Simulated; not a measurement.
# Calculations on TaN

**1. Relaxation**

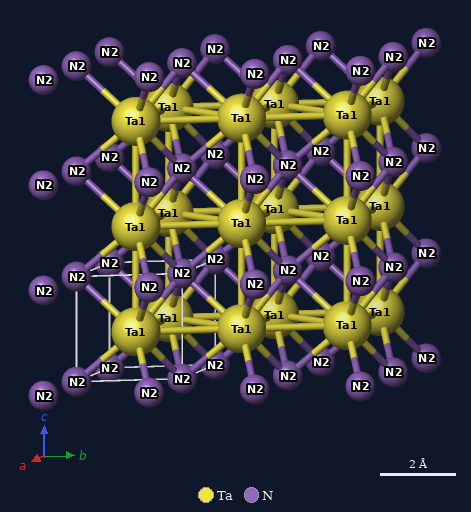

Starting structure of a crystal of TaN (set up in P-6m2). A ball-and-stick model of the cell of the calculation, repeated 2 × 3 × 3 with one cell outlined, seen slightly off an axis.

Case: relaxed at 2 GPa.

Level of theory: DFT r2SCAN, scalar-relativistic, plane waves, PAW.

The input:
```yaml
crystal:
  lattice:
    - [2.9171938546, 0.0, 0.0]
    - [-1.4585969273, 2.5263639858, 0.0]
    - [0.0, 0.0, 2.8659908768]
  atoms:
    - { symbol: Ta, position: [0.3333333333, 0.6666666667, 0.5] }
    - { symbol: "N", position: [0.0, 0.0, 0.0] }
basis:
  ecutwfc: 500
kpoints:
  mp_grid: { grid: [18, 18, 14] }
hamiltonian:
  xc: r2scan
scf:
  occupations: { method: gaussian, width: 0.1 }
output:
  forces: true
  stress: true
  eigenvalues: true
relax:
  adjacent_minimum: "off"
  f_tol: 0.008
  max_steps: 50
  cell: { stress_tol: 0.08, p_target: 2.0 }
```

Launched with:
```bash
dft run input.yaml --threads 1 --pin off --max-ram 2560MiB --backend cpu --events-out ev --progress --plain --runs-dir out
```

Predict the outcome.

Answer. After 3 accepted moves (4 points after the start) the energy has fallen by 8.5 meV per cell of the calculation. With the target pressure of 2 GPa, the enthalpy E + pV changes by −4.8 meV per cell of the calculation. All forces vanish by symmetry, so only the cell relaxes. The pressure goes from 7.29 to 2.00 GPa. At 1 point the geometry stayed and the basis and grid were re-selected for the new cell (energy shift of 0.1 meV per cell of the calculation at most each time). The atoms keep their places relative to the cell (all moves are under 0.005 Å). The volume changes by +1.4 %, with a = b 2.917 → 2.930 Å (+0.5 %), c 2.866 → 2.880 Å (+0.5 %). Near-neighbour distances that change, for instance: Ta1–Ta1 2.866 → 2.880 Å, Ta1–Ta1 (another image) 2.917 → 2.930 Å, Ta1–N2 2.211 → 2.222 Å. The space group stays P-6m2 (No. 187).

Step by step:

```
step  E − E(0), meV/atom  pressure, GPa  volume, Å³/atom                      note
   0                0.00           7.29           10.561                          
   1               -4.18          -0.85           10.797                          
   2               -4.15           1.73           10.715                          
   3               -4.18           2.00           10.708                          
   4               -4.25           2.00           10.708  same geometry, new basis
```

**2. Relaxation**

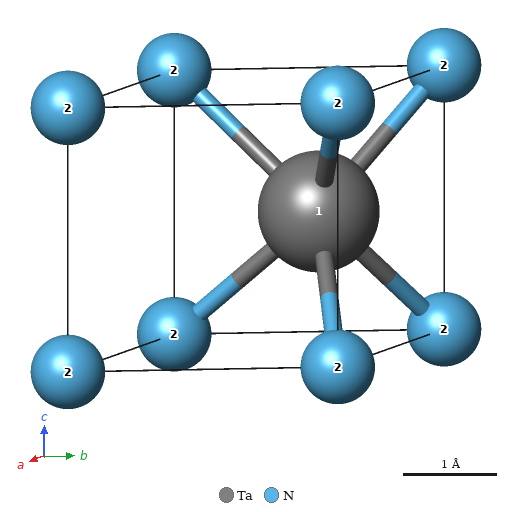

This is the input geometry for a relaxation of crystalline TaN (set up in P-6m2). A ball-and-stick model of the cell of the calculation, seen slightly off an axis.

Case: relaxed at -2 GPa.

Theory: DFT r2SCAN, scalar-relativistic, plane waves, PAW.

Input file:
```yaml
crystal:
  lattice:
    - [2.9548343747, 0.0, 0.0]
    - [-1.4774171873, 2.5589616325, 0.0]
    - [0.0, 0.0, 2.9029707254]
  atoms:
    - { symbol: Ta, position: [0.3333333333, 0.6666666667, 0.5] }
    - { symbol: "N", position: [0.0, 0.0, 0.0] }
basis:
  ecutwfc: 500
kpoints:
  mp_grid: { grid: [18, 18, 14] }
hamiltonian:
  xc: r2scan
scf:
  occupations: { method: gaussian, width: 0.1 }
output:
  forces: true
  stress: true
  eigenvalues: true
relax:
  adjacent_minimum: "off"
  f_tol: 0.008
  max_steps: 50
  cell: { stress_tol: 0.08, p_target: -2.0 }
```

Command:
```bash
dft run input.yaml --threads 1 --pin off --max-ram 2560MiB --backend cpu --events-out ev --progress --plain --runs-dir out
```

### Predict the outcome.

The atoms keep their places relative to the cell (all moves are under 0.005 Å). The drawn cell changes as follows: a = b 2.955 → 2.942 Å (−0.4 %), c 2.903 → 2.889 Å (−0.5 %); the volume changes by −1.3 %. Near-neighbour distances that change, for instance: Ta1–Ta1 2.903 → 2.889 Å, Ta1–Ta1 (another image) 2.955 → 2.942 Å, Ta1–N2 2.240 → 2.230 Å. The space group stays P-6m2 (No. 187). The energy falls by 4.0 meV per atom in 4 accepted moves (5 points after the start). With the target pressure of -2 GPa, the enthalpy E + pV changes by −2.1 meV per atom. All forces vanish by symmetry, so only the cell relaxes. Pressure: −6.61 GPa at the start and −2.00 GPa at the end. At 1 point the geometry stayed and the basis and grid were re-selected for the new cell (energy shift of 0.1 meV per atom at most each time). The run took 89 s on 1 thread of Arm Neoverse V2, on a shared host, peak memory 0.49 GiB.

History of the run:

```tsv
step	E − E(0), meV/atom	pressure, GPa	volume, Å³/atom	note
0	0.00	-6.61	10.975	
1	-4.13	1.03	10.734	
2	-3.98	-1.87	10.827	
3	-4.02	-2.05	10.830	
4	-4.04	-2.00	10.829	
5	-3.97	-2.00	10.829	same geometry, new basis
```

**3. A change**

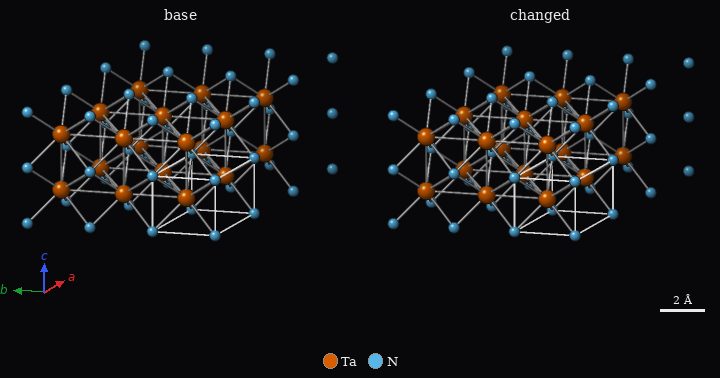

Left: solid TaN (set up in P-6m2). Right: the same structure after one change, at the same scale. The picture is a ball-and-stick view of the cell of the calculation, repeated 3 × 3 × 2 with one cell outlined, seen from a free direction.

Theory: DFT r2SCAN, scalar-relativistic, plane waves, PAW. Settings: plane-wave cutoff 500 eV; k-point mesh 18 × 18 × 14; occupations gaussian; smearing width 0.1 eV; no spin polarisation.

The crystal is put under a hydrostatic pressure of 40 GPa. Cell and atoms are relaxed at that pressure.

### And its effect?

The energy rises by 108 meV per atom. The pressure goes from 0.0 to 39.9 GPa. The drawn cell changes as follows: a = b 2.936 → 2.843 Å (−3.2 %), c 2.885 → 2.808 Å (−2.6 %); the volume changes by −8.8 %. No atom moves by more than 0.005 Å relative to the cell. Near-neighbour distances before and after: Ta–Ta 2.936 → 2.843 Å, Ta–Ta 2.885 → 2.808 Å, N–Ta 2.226 → 2.160 Å. The space group stays P-6m2 (No. 187).

**4. Series**

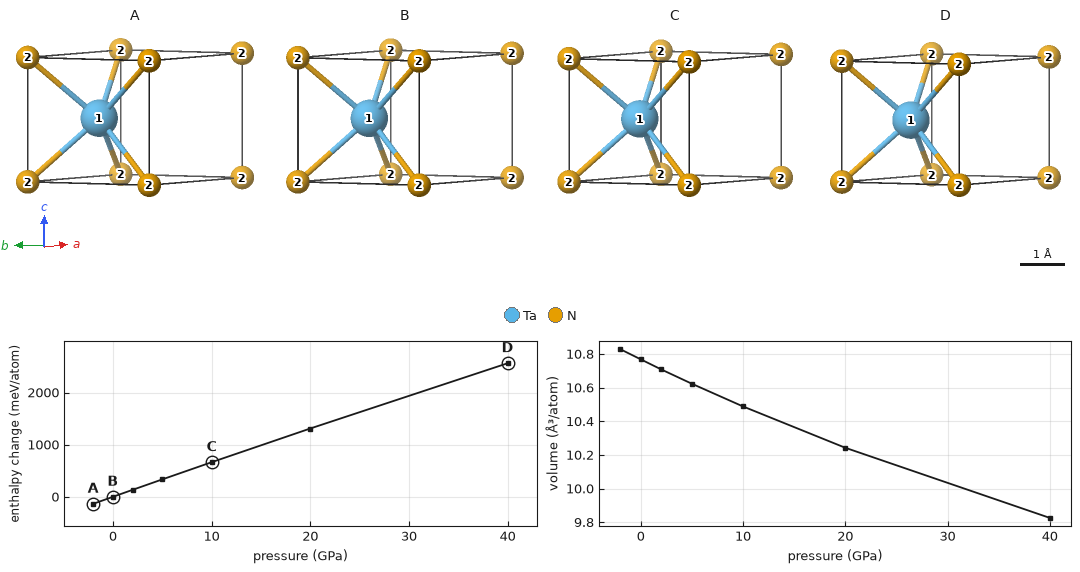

Members of a series of calculations on a crystal of TaN (set up in P-6m2), marked on the first curve. The picture is a ball-and-stick view of the cell of the calculation, seen from a free direction.

Level of theory: DFT r2SCAN, scalar-relativistic, plane waves, PAW. Set-up: plane-wave cutoff 500 eV; k-point mesh 18 × 18 × 14; occupations gaussian; smearing width 0.1 eV; no spin polarisation.

**How does the crystal respond to pressure?**

The structure is relaxed at several pressures. A (pressure −2.0 GPa): enthalpy change −135 meV/atom, volume 10.83 Å³ per atom. B (pressure 0.0 GPa): enthalpy change 0.0 meV/atom, volume 10.77 Å³ per atom. C (pressure 10.0 GPa): enthalpy change 663 meV/atom, volume 10.49 Å³ per atom. D (pressure 40.0 GPa): enthalpy change 2562 meV/atom, volume 9.83 Å³ per atom. The rest compares A with D. The volume changes by −9.3 %, with a = b 2.942 → 2.843 Å (−3.4 %), c 2.889 → 2.808 Å (−2.8 %). Some distances before and after: Ta–Ta 2.942 → 2.843 Å, Ta–Ta 2.889 → 2.808 Å, N–Ta 2.230 → 2.160 Å.
